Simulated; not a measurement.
## A series of single points on Ge

System: Ge (2 atoms in the cell).
Method: DFT PBE, scalar-relativistic, plane waves, PAW, no spin polarisation.

The 6 runs differ only in the geometry, by a shift of atoms along one path in a fixed cell. The shift s is measured from run 4: Ge2 moves along the Cartesian direction (−1.00, 0.00, 0.00), and Ge1 with it in fixed proportion. The structure derives from an entry of the Crystallography Open Database.

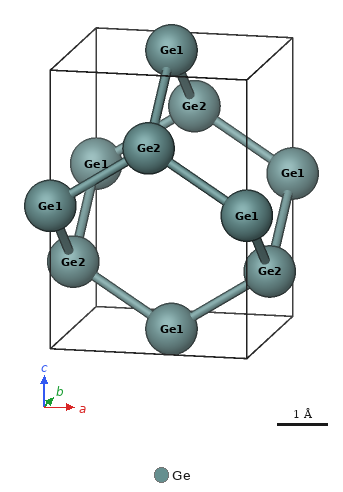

Figure 1. The structure of run 4 (ball-and-stick view of the cell 2 times as large as that of the calculation, set on its symmetry axes, seen slightly off an axis; atoms are numbered from 1 in the order of the input).

## Input of run 4
```yaml
crystal:
  lattice:
    - [0.0, 2.8805347709, 2.8805347709]
    - [2.8805347709, 0.0, 2.8805347709]
    - [2.8805347709, 2.8805347709, 0.0]
  atoms:
    - { symbol: Ge, position: [0.486981584, 0.513018416, 0.513018416] }
    - { symbol: Ge, position: [0.763018416, 0.736981584, 0.736981584] }
basis:
  ecutwfc: 420
kpoints:
  mp_grid: { grid: [18, 18, 18] }
hamiltonian:
  xc: pbe
scf:
  occupations: { method: gaussian, width: 0.15 }
output:
  forces: true
  stress: true
  eigenvalues: true
```

Command:
```bash
dft run input.yaml --threads 2 --pin off --max-ram 5120MiB --backend cpu --events-out ev --progress --plain --runs-dir out
```

Lattice vectors (Å) and fractional positions of run 4:
```
   0.000000    2.880535    2.880535
   2.880535    0.000000    2.880535
   2.880535    2.880535    0.000000
Ge  0.486982  0.513018  0.513018
Ge  0.763018  0.736982  0.736982
```

Run 5 differs from it as follows:
```diff
-    - { symbol: Ge, position: [0.486981584, 0.513018416, 0.513018416] }
-    - { symbol: Ge, position: [0.763018416, 0.736981584, 0.736981584] }
+    - { symbol: Ge, position: [0.47830264, 0.52169736, 0.52169736] }
+    - { symbol: Ge, position: [0.77169736, 0.72830264, 0.72830264] }
```

## Results, with one run withheld

| run | shift s of Ge2 (Å) | free energy per atom, from the lowest run given (meV) | pressure (GPa) | force along the path (eV/Å) |
| --- | --- | --- | --- | --- |
| 1 | −0.1750 | 92.68 | 1.18 | 3.872 |
| 2 | −0.0500 | 0.00 | 0.09 | −1.004 |
| 3 | −0.0250 | 18.81 | 0.32 | −2.001 |
| 4 | 0.0000 | 49.88 | 0.68 | −2.964 |
| 5 | 0.0500 | ? | ? | ? |
| 6 | 0.1000 | 282.60 | 3.29 | −6.135 |

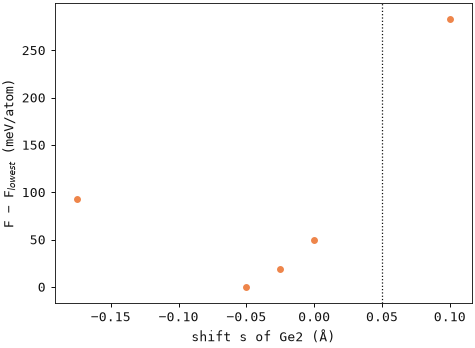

Figure 2. Free energy per atom of the runs given; the dotted line marks run 5.

Estimate the energy of run 5 from the others.

A cubic polynomial in the coordinate, fitted to the 5 runs given, misses them by at most 0.19 meV per atom. With x = s + 0.0300, it reads F = 14.23 + 906.03 x + 9416.1 x² − 3887.9 x³ (meV per atom). At run 5 it gives 144.98 meV per atom, and the run itself gives 146.38. The slope of the fit gives a force −dF/ds of −4.676 eV/Å along the path (summed over the atoms that move), and the printed forces give −4.708 eV/Å. The fit has its minimum at s = −0.0768 Å. So low a polynomial doesn't follow these energies more closely.

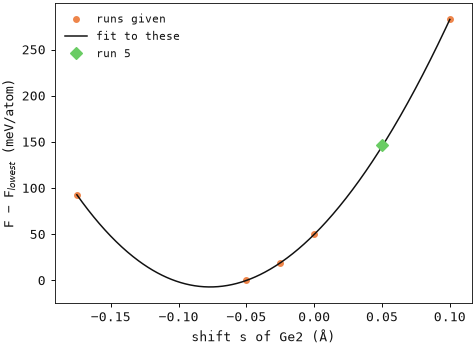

Figure 3. The fit and the withheld run.

## Output, shortened to warnings, some set-up lines, iterations and results (run 5)
```
Basis set: ecut = 420 eV, 941 PW (Γ), exchange–correlation on 60×60×60 points (8 copies of the dense FFT grid, shifted against one another)
Symmetry: 8 space group operations
k-points: 865 of 5832
Initial density: superposition of atomic densities (neutral atoms: chi_scale 0, normalization atom), corrected by the library's trained network
[...]
SCF iter   1: F=—  HF=-8589.663607 eV  |F-HF|=—  |Δ(HF+E_count)|=         —  Δρ=1.47e-3  dr2=1.03e-3  ethr=1.77e-3  ⟨swp⟩=5.3  Hψ=72138  notcnv=0
SCF iter   2: F=—  HF=-8589.663223 eV  |F-HF|=—  |Δ(HF+E_count)|=   3.85e-4  Δρ=1.07e-3  dr2=5.51e-4  ethr=3.67e-6  ⟨swp⟩=2.1  Hψ=29065  notcnv=0
SCF iter   3: F=—  HF=-8589.663238 eV  |F-HF|=—  |Δ(HF+E_count)|=   1.57e-5  Δρ=5.55e-4  dr2=2.17e-4  ethr=1.97e-6  ⟨swp⟩=2.1  Hψ=27748  notcnv=0
SCF iter   4: F=—  HF=-8589.663281 eV  |F-HF|=—  |Δ(HF+E_count)|=   4.30e-5  Δρ=2.34e-4  dr2=2.10e-5  ethr=7.75e-7  ⟨swp⟩=2.0  Hψ=19034  notcnv=0
SCF iter   5: F=—  HF=-8589.663293 eV  |F-HF|=—  |Δ(HF+E_count)|=   1.20e-5  Δρ=5.79e-5  dr2=2.36e-6  ethr=7.50e-8  ⟨swp⟩=2.0  Hψ=27701  notcnv=0
SCF iter   6: F=—  HF=-8589.663295 eV  |F-HF|=—  |Δ(HF+E_count)|=   2.14e-6  Δρ=3.10e-5  dr2=2.32e-7  ethr=8.41e-9  ⟨swp⟩=3.0  Hψ=27703  notcnv=0
SCF iter   7: F=-8589.663295 eV  HF=-8589.663295 eV  |F-HF|=3.33e-8  |Δ(HF+E_count)|=   5.16e-8  Δρ=9.42e-6  dr2=1.96e-8  ethr=3.57e-10  ⟨swp⟩=5.0  Hψ=67964  notcnv=0
SCF 1 converged in 7 iterations: F = -8589.663295 eV  dr2 = 1.96e-8
SCF converged after 7 iterations
Free energy (F): -8589.663295 eV
Harris-Foulkes:  -8589.663295 eV  (|F-HF|=3.33e-8)
Internal energy: -8589.660749 eV  (E = F + TS)
E sigma→0 (E₀):  -8589.662022 eV
Entropy (-TS):   -0.002547 eV (-1.273 meV/atom)
Fermi energy:    8.071545 eV
--- Per-component energies (eV) ---
  E_band       = -317.184850
  E_kinetic    = 221.991386
  E_local      = -5031.186169  (includes V_loc(G=0)·N_el)
  E_nonlocal   = 836.191383
  E_hartree    = 2204.334105
  E_xc         = -150.726277
  E_vxc        = -128.619061  (∫ρ·V_xc dr)
  E_paw        = -4038.846694  (= ΣΔE_a)
  E_vpaw       = -624.242677  (= ΣTr[D̂ρ^β])
  E_aug_tail   = 0.000738  (compensation charges beyond the density's cutoff)
  E_ewald      = -2631.419219
  E_smearing   = -0.002547  (= −TS)
  E_closure    = 0.000000  (closes the sum)
  Σ components = -8589.663295   (vs F -8589.663295, Δ=0.00e0)
--- Forces (eV/Å), atoms counted from 1 ---
  atom   1  Ge    -2.35380491    -0.00000000    -0.00000000
  atom   2  Ge     2.35380491     0.00000000    -0.00000000
  max |Σ_I F_I| component: 6.72e-18 eV/Å
--- Stress (GPa, compression-positive) ---
        0.214461       0.000000      -0.000000
       -0.000000       2.569429       6.646935
       -0.000000       6.646935       2.569429
  P = ⅓ Tr σ = 1.7844 GPa (17.844 kbar)
```

Run times: 6 timed runs behind this (PBE single point; inputs of 2 atoms) needed 67 to 82 s of wall time each (median 78 s), on 2 threads of Intel Xeon at 2.5 GHz (Skylake/Cascade Lake). The hosts were shared, and the program was a development build.
